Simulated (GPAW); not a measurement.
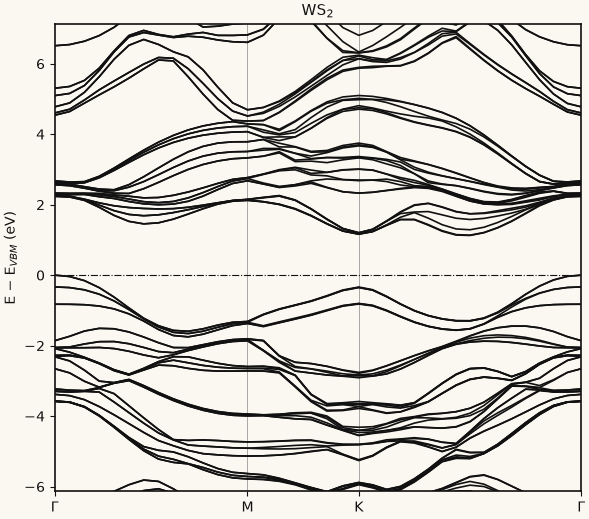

Band structure. Energies are counted from the top of the valence band.

System: a slab of WS₂, 9 atoms in the cell.

```xyz
9
Lattice="3.1800 0.0000 0.0000 -1.5900 2.7540 0.0000 0.0000 0.0000 28.7000" Properties=species:S:1:pos:R:3 pbc="T T T"
S     1.5900    0.9180    6.5375
S     1.5900    0.9180    9.6625
S     0.0000    1.8360   12.7875
S     0.0000    1.8360   15.9125
S     1.5900    0.9180   19.0375
S     1.5900    0.9180   22.1625
W     0.0000    1.8360    8.1000
W     1.5900    0.9180   14.3500
W     0.0000    1.8360   20.6000
```

GPAW; LDA, the program's PAW data sets (release 1.2.1) made for this functional, spin-orbit coupling, no magnetisation, 9×9×1 k mesh, 600 eV cutoff.

**Is there a gap? Give its size, its kind and where the band edges lie.**

The bands leave a gap. The gap along this path is 1.13 eV and indirect, from the valence-band top at Γ to the conduction-band bottom between K and Γ; the smallest direct gap is 1.50 eV, at K. At K the lowest conduction band lies only 0.04 eV higher.

**What are the direct gaps at Γ, M and K?**

The direct gaps are 2.24 eV at Γ, 3.44 eV at M and 1.50 eV at K.

**How much do the top valence band and the lowest conduction band disperse along the path?**

The top valence band spans 1.6 eV and the lowest conduction band 1.1 eV.

Spin-orbit coupling was added after a scalar SCF, so levels and gaps hold it while energy, forces, pressure and moments don't. This program's spin-orbit splittings come out too wide for heavy elements. The spacing between the layers, which shifts such gaps, was taken as given. LDA, GGA and most meta-GGA functionals understate gaps. The cell was derived from a database entry in an earlier step, so it needn't be the measured one.

Time and hardware: the LDA band structure behind this (9 atoms in its input) took 5.9 min of wall time on 4 MPI ranks of Intel Xeon Platinum 8375C (Ice Lake). The host was shared with other jobs.
